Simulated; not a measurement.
```
CELL_PARAMETERS angstrom
4.79282 0.00000 0.00000
0.00000 4.79500 0.00000
0.00000 0.00000 3.22986
ATOMIC_POSITIONS crystal
Sn 0.00000 0.00000 0.00000
Sn 0.50000 0.50000 0.50000
O 0.69393 0.69364 0.00000
O 0.19393 0.80636 0.50000
O 0.80607 0.19364 0.50000
O 0.30607 0.30636 0.00000
```

Space group P4₂/mnm (the run itself found Pnnm); a cell that goes back to a database of computed crystals (as listed there, or changed since), not necessarily the ambient phase.

The calculation used an electronic-structure code, Kohn-Sham DFT of a periodic cell, PBE with D3(BJ), built-in PAW.

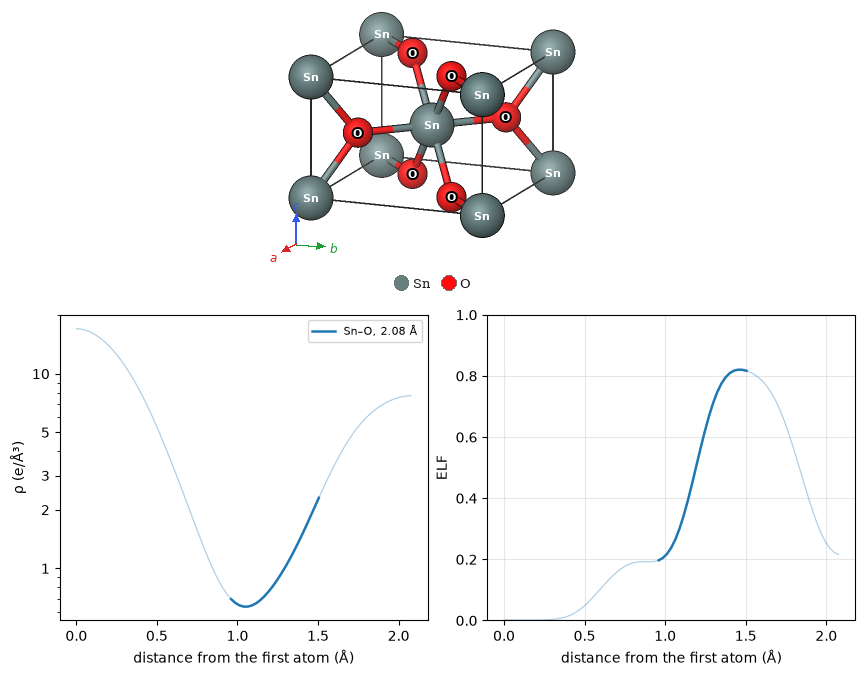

SnO2. Valence charge density (pseudo) and electron localisation function along straight lines between neighbouring atoms. Thin, pale parts lie inside the atomic spheres. The structure is drawn too.

The density is the valence pseudo-density of a PAW calculation; it isn't the true density close to the nuclei.

**What can be read from the curves?**

Sn–O (2.08 Å): the density is about 0.64 e/Å³ at the midpoint; the ELF peaks at about 0.80 in the valence shell of O, 0.6 Å from its nucleus, and is about 0.25 at the midpoint: no localised pair shows between them.

Time and hardware: the PBE+D3(BJ) cell relaxation behind this (6 atoms in its input) took 47 s of wall time on 2 threads of Intel Xeon at 2.7 GHz, with a peak memory of 0.5 GiB. The command was `dft run input.yaml --threads 2 --pin off --max-ram 5632MiB --backend cpu --events-out ev --progress --plain --runs-dir out`. The host was shared with other jobs. The program was a development build.
